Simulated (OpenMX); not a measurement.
**A series of single points on KF**

System: KF (Fm-3m, 2 atoms in the cell).
Method: Kohn-Sham DFT of a periodic cell, PBE, OpenMX 2013 PBE set, no spin polarisation (OpenMX 3.8.5).

The 7 runs differ only in the geometry, by an even scaling of the cell at fixed fractional positions. The structure derives from an entry of the Crystallography Open Database.

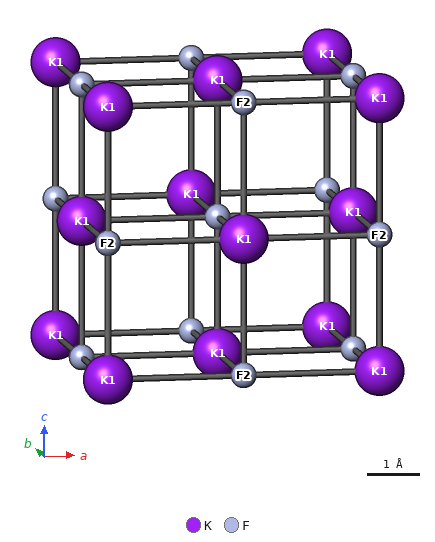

Figure 1. The structure of run 4 (ball-and-stick view of the cell 4 times as large as that of the calculation, set on its symmetry axes, seen slightly off an axis; atoms are numbered from 1 in the order of the input). An atom can appear more than once, as a periodic image.

## Input of run 4
```
System.CurrrentDirectory             ./
System.Name                          KF
DATA.PATH                            ./DFT_DATA13
level.of.stdout                      1
level.of.fileout                     0
Species.Number                       2
<Definition.of.Atomic.Species
  K   K10.0-s3p2d1           K_PBE13
  F   F6.0-s2p2d1            F_PBE13
Definition.of.Atomic.Species>

Atoms.Number                         2
Atoms.SpeciesAndCoordinates.Unit     FRAC
<Atoms.SpeciesAndCoordinates
    1  K     0.0000000000    0.0000000000    0.0000000000   4.500  4.500
    2  F     0.5000000000    0.5000000000    0.5000000000   3.500  3.500
Atoms.SpeciesAndCoordinates>

Atoms.UnitVectors.Unit               Ang
<Atoms.UnitVectors
     0.0000000000    2.6718500000    2.6718500000
     2.6718500000    0.0000000000    2.6718500000
     2.6718500000    2.6718500000    0.0000000000
Atoms.UnitVectors>

scf.XcType                           GGA-PBE
scf.SpinPolarization                 off
scf.ElectronicTemperature            580.226
scf.energycutoff                     400.0
scf.maxIter                          100
scf.EigenvalueSolver                 band
scf.Kgrid                            9 9 9
scf.Mixing.Type                      rmm-diisk
scf.Init.Mixing.Weight               0.05
scf.Min.Mixing.Weight                0.001
scf.Max.Mixing.Weight                0.3
scf.Mixing.History                   25
scf.Mixing.StartPulay                8
scf.criterion                        1.0e-8
scf.stress.tensor                    on
MD.Type                              nomd
```

Command:
```bash
openmx KF.dat -nt 1 > KF.std
```

Lattice vectors (Å) and fractional positions of run 4:
```
   0.000000    2.671850    2.671850
   2.671850    0.000000    2.671850
   2.671850    2.671850    0.000000
K   0.000000  0.000000  0.000000
F   0.500000  0.500000  0.500000
```

Run 3 has the same physical settings and fractional positions; its lattice vectors (Å) are:
```
   0.000000    2.653918    2.653918
   2.653918    0.000000    2.653918
   2.653918    2.653918    0.000000
```

## Results, with one run withheld

| run | volume per atom (Å³) | free energy per atom, from the lowest run given (meV) | gap on the mesh (eV) |
| --- | --- | --- | --- |
| 1 | 17.929 | 20.53 | 6.58 |
| 2 | 18.311 | 12.64 | 6.45 |
| 3 | 18.692 | ? | ? |
| 4 | 19.074 | 2.89 | 6.23 |
| 5 | 19.455 | 0.72 | 6.12 |
| 6 | 19.837 | 0.00 | 6.01 |
| 7 | 20.218 | 0.67 | 5.91 |

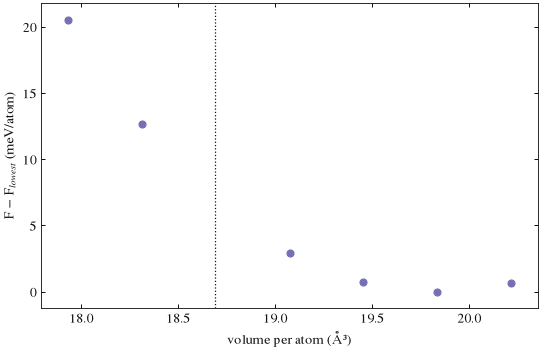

Figure 2. Free energy per atom of the runs given; the dotted line marks run 3.

What should run 3 give?

A cubic polynomial in V^(−2/3) (the Birch–Murnaghan form), fitted to the 6 runs given, misses them by at most 0.03 meV per atom. With x = V^(−2/3) − 0.13991 Å⁻², it reads F = 2.6481 + 1548.3 x + 2.278e+05 x² + 4.1062e+05 x³ (meV per atom). At run 3 it gives 6.83 meV per atom, and the run itself gives 6.81. The fit has its minimum at 19.833 Å³ per atom, where V d²F/dV² gives 29.9 GPa: the bulk modulus at this level, since symmetry fixes the shape and the positions. The gap on the mesh goes, without turning, from 6.58 eV in run 1 to 5.91 eV in run 7; run 3 has 6.34 eV. These are gaps of this functional on this mesh, which can miss the band edges; they aren't the measured gap.

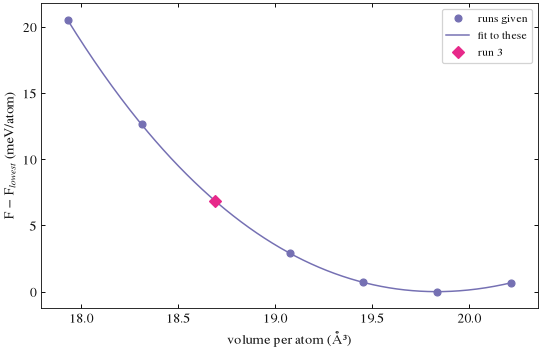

Figure 3. The fit and the withheld run.

## Some lines of the output (run 3)
```
[...]
  Cell_Volume =    252.283470765609 (Bohr^3)
        Total energy (Hartree) at MD = 1
   kloop=0
   kloop=1
   kloop=364
```

Notes: With a small basis of atomic orbitals these values can differ much from converged plane-wave results.

Time and hardware: 7 timed runs behind this (PBE single point; inputs of 2 atoms) took 80 to 97 s of wall time each (median 90 s), on one thread of Arm Neoverse V2. The hosts were shared, so the times are rough.
